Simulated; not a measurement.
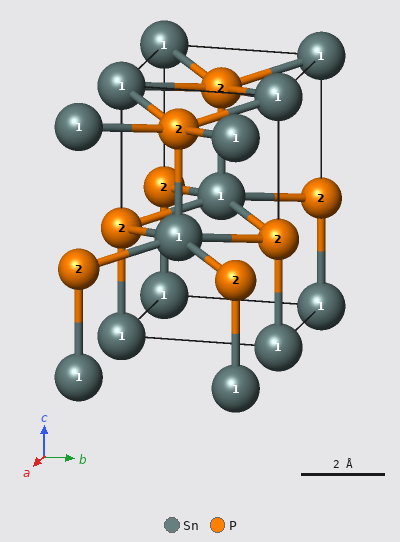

The input geometry (ball-and-stick view of the cell 2 times as large as that of the calculation, set on its symmetry axes, repeated 2 × 1 × 1, seen slightly off an axis; atoms are numbered from 1 in the order of the input).

## SnP: single-point calculation

The run: single-point calculation of SnP (I4mm, 2 atoms in the cell). Method and program: DFT PBE, scalar-relativistic, plane waves, PAW, no spin polarisation.

The structure derives from an entry of the Crystallography Open Database. Figures and captions count atoms from 1; the log counts them from 0 in places.

Input file:
```yaml
crystal:
  lattice:
    - [-1.9619, 1.9619, 3.1285]
    - [1.9619, -1.9619, 3.1285]
    - [1.9619, 1.9619, -3.1285]
  atoms:
    - { symbol: Sn, position: [0.998166219, 0.998166219, 0.0] }
    - { symbol: P, position: [0.429833781, 0.429833781, 0.0] }
basis:
  ecutwfc: 420
kpoints:
  mp_grid: { grid: [16, 16, 16] }
hamiltonian:
  xc: pbe
scf:
  occupations: { method: gaussian, width: 0.15 }
output:
  forces: true
  stress: true
  eigenvalues: true
  write_density: true
  write_potential: true
  elf: true
  volumetric_format: npy
```

Machine: 1 thread of Arm Neoverse V2, 24 GiB of memory available, shared host.

Command:
```bash
dft run input.yaml --threads 1 --pin off --max-ram 2048MiB --backend cpu --events-out ev --progress --plain --runs-dir out
```

The program's output:
```
Engine: dft, aarch64-unknown-linux-gnu
Pseudopotentials: kind: paw
Pseudopotential: Sn, paw, valence charge 14, recommended cutoff 420 eV (normal), Sn.paw
Pseudopotential: P, paw, valence charge 5, recommended cutoff 420 eV (normal), P.paw
Functional definition: PBE
  parameter kappa = 0.804
  parameter beta = 0.06672455060314922
  exchange = pbe_x(kappa = kappa, mu = beta*pi^2/3)
  correlation = pbe_c(beta = beta)
Crystal: 2 atoms, lattice volume = 48.167 Å³
Basis set: ecut = 420 eV, 935 PW (Γ), exchange–correlation on 60×60×60 points (8 copies of the dense FFT grid, shifted against one another)
Bands: 14, of which v1, the nominal top of the filled ones, is band 10 counted from 1 (9 counted from 0)
Symmetry: 8 space group operations
Space group: I4mm (ITA 107), of the structure as read, at distance tolerance 3.6e-5 Å
k-points: 349 of 4096 (time reversal used)
Non-local potential: Sn, projectors of the file, l = 0: 2, l = 1: 2, l = 2: 2, l = 3: 2
Non-local potential: P, projectors of the file, l = 0: 2, l = 1: 2, l = 2: 2
PAW form: soft (Blöchl's): semilocal exchange-correlation on the pseudo side does not see the compensation charge
PAW one-centre angular grid: Sn, 590 points (default); XC on 64 Gauss nodes
PAW one-centre angular grid: P, 110 points (default); XC on 64 Gauss nodes
Initial density: superposition of atomic densities (neutral atoms: chi_scale 0, normalization atom), corrected by the library's trained network
Initial wavefunctions: pseudopotential atomic-orbital guess
Functional: x = pbe(κ = 0.804, μ = 0.2195149727645171), c = pbe(β = 0.06672455060314922)
SCF iter   1: F=—  HF=-6779.913832 eV  |F-HF|=—  |Δ(HF+E_count)|=         —  Δρ=1.50e-3  dr2=1.13e-3  ethr=1.77e-3  ⟨swp⟩=5.8  Hψ=29357  notcnv=0
preconditioner: auto → Kerker (q_TF=auto, 2.336 Å⁻¹)  [metal: Δε(μ)=0.031 eV  Ē_g=18.041 eV  σ=0.150 eV  W_gap=0.11  n_scr=14 (ndim 8)  ℏωp=23.3 eV  f_vac=0.000  D(μ)=0.59/eV (n_scr^D=0)]
SCF iter   2: F=—  HF=-6779.913025 eV  |F-HF|=—  |Δ(HF+E_count)|=   8.07e-4  Δρ=7.98e-4  dr2=3.29e-4  ethr=5.93e-6  ⟨swp⟩=2.7  Hψ=11578  notcnv=0
SCF iter   3: F=—  HF=-6779.913035 eV  |F-HF|=—  |Δ(HF+E_count)|=   1.01e-5  Δρ=2.76e-4  dr2=2.57e-5  ethr=1.73e-6  ⟨swp⟩=3.0  Hψ=8224  notcnv=0
SCF iter   4: F=—  HF=-6779.913031 eV  |F-HF|=—  |Δ(HF+E_count)|=   4.65e-6  Δρ=1.12e-4  dr2=4.36e-6  ethr=1.35e-7  ⟨swp⟩=2.7  Hψ=8395  notcnv=0
SCF iter   5: F=—  HF=-6779.913030 eV  |F-HF|=—  |Δ(HF+E_count)|=   2.94e-7  Δρ=2.10e-5  dr2=2.82e-7  ethr=2.29e-8  ⟨swp⟩=2.0  Hψ=8400  notcnv=0
SCF iter   6: F=-6779.913031 eV  HF=-6779.913031 eV  |F-HF|=1.01e-8  |Δ(HF+E_count)|=   4.63e-8  Δρ=9.71e-6  dr2=4.46e-8  ethr=5.26e-10  ⟨swp⟩=12.2  Hψ=36014  notcnv=0
SCF 1 converged in 6 iterations: F = -6779.913031 eV  dr2 = 4.46e-8
  greatest PAW one-centre occupation: 0.992 electrons in one spin orbital (limit 2), on the Sn atom at site 0 (counted from 0), in its partial waves of l = 2
```

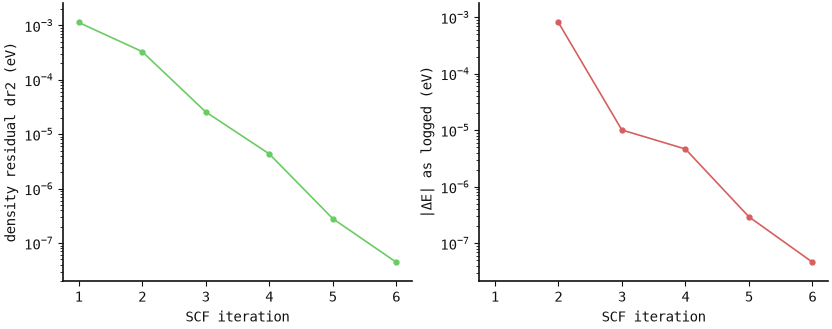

Convergence of the self-consistent field: density residual dr2 and size of the energy change against the SCF iteration. The residual falls at every step.

```
SCF converged after 6 iterations
Free energy (F): -6779.913031 eV
Harris-Foulkes:  -6779.913031 eV  (|F-HF|=1.01e-8)
Internal energy: -6779.906343 eV  (E = F + TS)
E sigma→0 (E₀):  -6779.909687 eV
Entropy (-TS):   -0.006688 eV (-3.344 meV/atom)
Fermi energy:    8.695448 eV
--- Per-component energies (eV) ---
  E_band       = -96.419457
  E_kinetic    = 253.904293
  E_local      = -1049.791730  (includes V_loc(G=0)·N_el)
  E_nonlocal   = 1.563623
  E_hartree    = 608.209506
  E_xc         = -442.711852
  E_vxc        = -155.088850  (∫ρ·V_xc dr)
  E_paw        = -4706.072819  (= ΣΔE_a)
  E_vpaw       = -363.432967  (= ΣTr[D̂ρ^β])
  E_aug_tail   = 0.000003  (compensation charges beyond the density's cutoff)
  E_ewald      = -1445.007367
  E_smearing   = -0.006688  (= −TS)
  E_closure    = 0.000000  (closes the sum)
  Σ components = -6779.913031   (vs F -6779.913031, Δ=0.00e0)
--- Forces (eV/Å), atoms counted from 1 ---
  atom   1  Sn    -0.00000000     0.00000000     0.18702426
  atom   2  P      0.00000000     0.00000000    -0.18704197
  max |Σ_I F_I| component: 1.77e-5 eV/Å
--- Stress (GPa, compression-positive) ---
       -3.021134      -0.000000      -0.000000
       -0.000000      -3.021134       0.000000
       -0.000000       0.000000      -3.456128
  P = ⅓ Tr σ = -3.1661 GPa (-31.661 kbar)
--- Band table (eV; the first three rows and the last of 349) ---
  k-point 0: bands = ["-12.8297", "-12.8258", "-12.8137", "-12.8087", "-12.8087", "-3.7729", "6.2397", "7.2882", "7.2882", "7.8388", "12.2347", "13.4153", "13.4153", "13.9925"]
  k-point 1: bands = ["-12.8290", "-12.8240", "-12.8148", "-12.8092", "-12.8080", "-3.7069", "5.5968", "7.1601", "7.7270", "8.0515", "12.1833", "13.1875", "13.2786", "14.2338"]
  k-point 2: bands = ["-12.8274", "-12.8188", "-12.8179", "-12.8107", "-12.8060", "-3.5099", "4.7448", "6.8258", "7.4271", "9.1946", "11.9717", "12.5627", "12.7525", "14.6503"]
  k-point 348: bands = ["-12.8534", "-12.8332", "-12.8067", "-12.7863", "-12.7863", "-1.7885", "2.0745", "5.4440", "5.8688", "5.8688", "11.8121", "15.8862", "16.0975", "16.0975"]
```

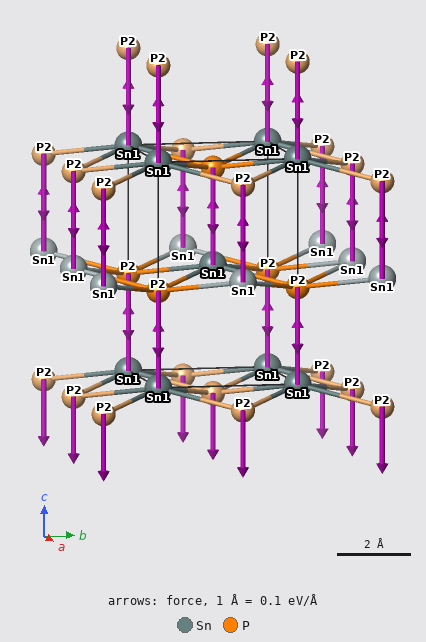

Forces on the atoms as pink arrows (ball-and-stick view of the cell 2 times as large as that of the calculation, set on its symmetry axes, seen slightly off an axis; neighbours outside the cell are drawn fainter; atoms are numbered from 1 in the order of the input). The largest act on P2 (0.19 eV/Å); Sn1 (0.19 eV/Å). The geometry is not a stationary point of this energy.

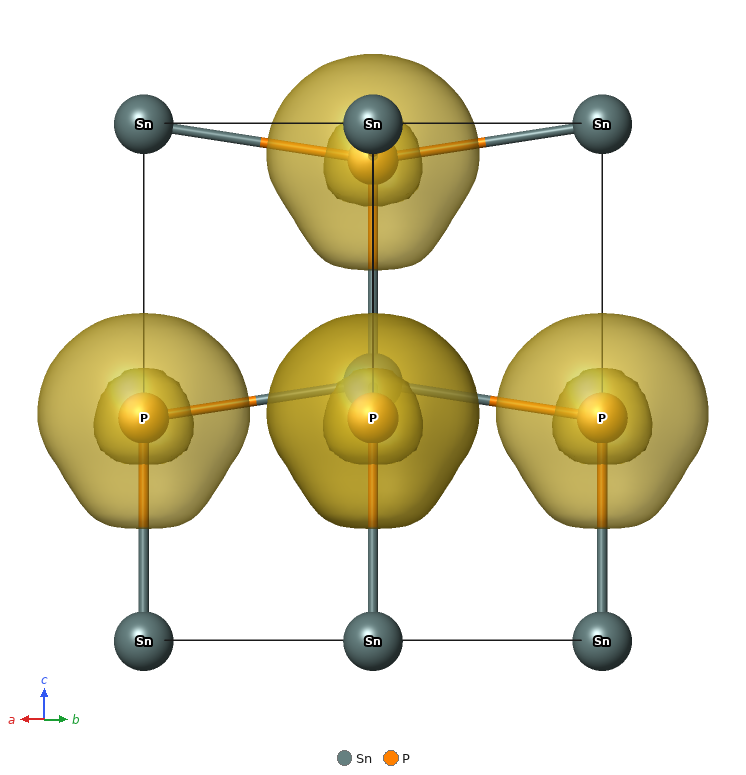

Isosurface of the electron localisation function at 0.65 (yellow), seen along [110]. Core shells and regions of very low density are left out. Sticks mark near contacts. The outline is the cell set on symmetry axes. Profiles from the grid: Sn–P (2.70 Å): the ELF is about 0.65 at the midpoint. Sn–P (2.81 Å): the ELF is about 0.55 at the midpoint. The fields are those of the smooth PAW valence density.

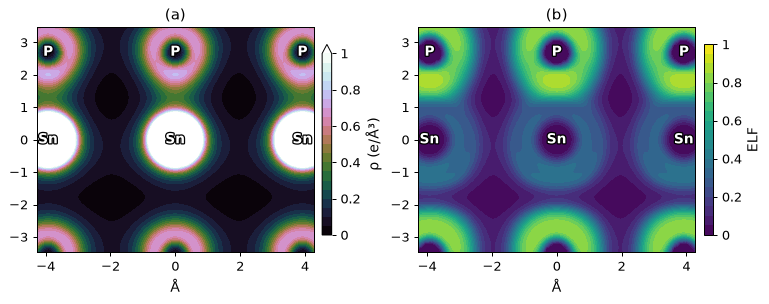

(a) valence charge density (pseudo); (b) electron localisation function on the (100) plane of the conventional cell. The section cuts through Sn and P sites. Sn–P (2.70 Å): ρ is about 0.38 e/Å³ halfway; the ELF is about 0.65 at the midpoint. Away from the nuclei the density in this plane falls to 0.03 e/Å³ at its lowest.

Key numbers:

| quantity | value |
| --- | --- |
| outcome | converged |
| space group (tolerance 0.01 Å) | I4mm (107) |
| electrons treated | 19 |
| free energy | −6779.9130 eV |
| Fermi energy | 8.695 eV |
| gap on the k-point mesh | none (metallic) |
| pressure | −3.17 GPa |
| largest force (length of the vector) | 0.187 eV/Å |
| wall time | 26 s |
| peak memory | 0.52 GiB |
